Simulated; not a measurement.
Given this structure:

```xyz
16
Lattice="5.7143 0.0000 0.0000 -2.8572 4.9487 0.0000 0.0000 0.0000 23.4469" Properties=species:S:1:pos:R:3 pbc="T T T"
Al    1.4286    0.8248    7.1608
Al    0.0000    3.2992    7.1608
Al    4.2857    0.8248    7.1608
Al    2.8572    3.2992    7.1608
Al    2.8562    1.6491    9.4720
Al    1.4286    4.1240    9.4663
Al    0.0009    1.6491    9.4720
Al   -1.4286    4.1250    9.4720
Al   -1.4286    2.4744   11.7838
Al    2.8550    4.9477   11.7813
Al    1.4288    2.4767   11.7813
Al    0.0019    4.9474   11.7813
P     1.4286    4.1240   15.4956
H     1.0739    2.9845   16.2861
H     2.5927    4.3865   16.2861
H     3.4763    0.0521   16.2861
```

**What would you see if this were drawn?**

Composition: Al12PH3. Counting shared atoms by their share gives 12 Al, 1 P, 3 H, or 16 atoms. Each P has three H in a trigonal pyramidal arrangement at 1.43 Å. H is linked to one P at 1.43 Å. Coordination numbers (contacts within bonding distance): Al 9 to 12 (mean 10.0).

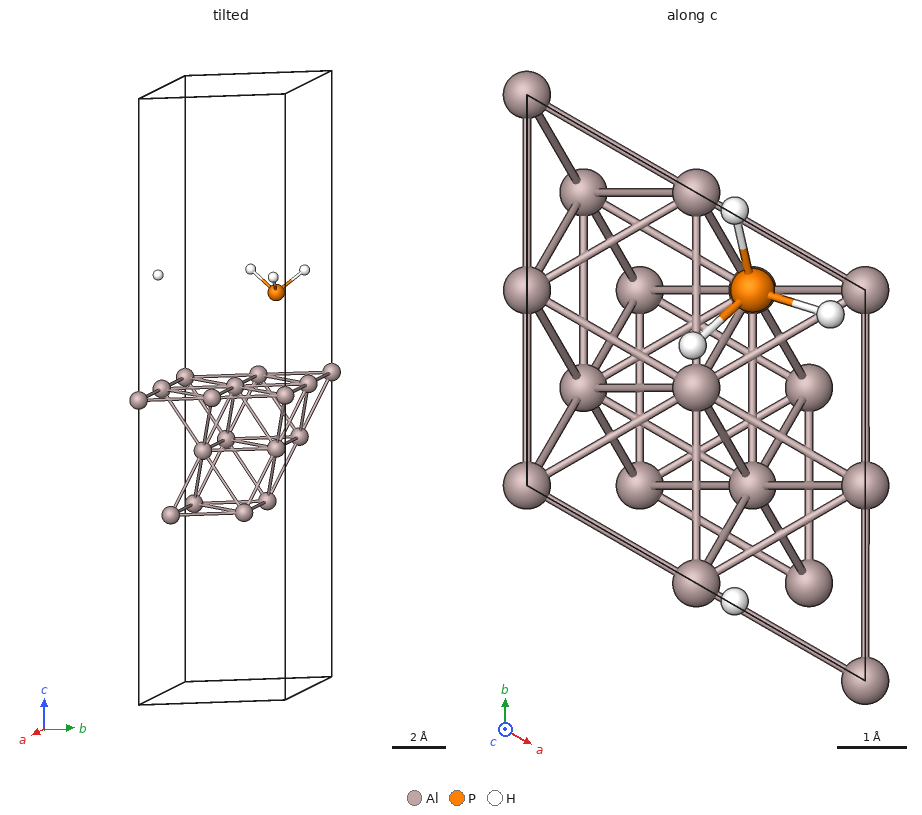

Crystal structure, ball-and-stick style, seen slightly off an axis and along the c axis. Thin lines show the simulation cell, with boundary atoms drawn in all their periodic places. Colours: aluminium light grey, phosphorus orange, hydrogen white.

The structure was taken from a structure as deposited in the Crystallography Open Database, from which, or from its relaxed cell, a slab was cut and an adsorbate added. The atoms were relaxed in a fixed cell with DFT PBE, scalar-relativistic, plane waves, PAW, but for four held in place.

Cost: the PBE relaxation behind this (16 atoms in its input) took 72 s on 2 threads of Arm Neoverse V1, with a peak memory of 0.73 GiB. The command was `dft run input.yaml --threads 2 --pin off --max-ram 6144MiB --backend cpu --events-out ev --progress --plain --runs-dir out`. The host was shared, and the program was a development build.
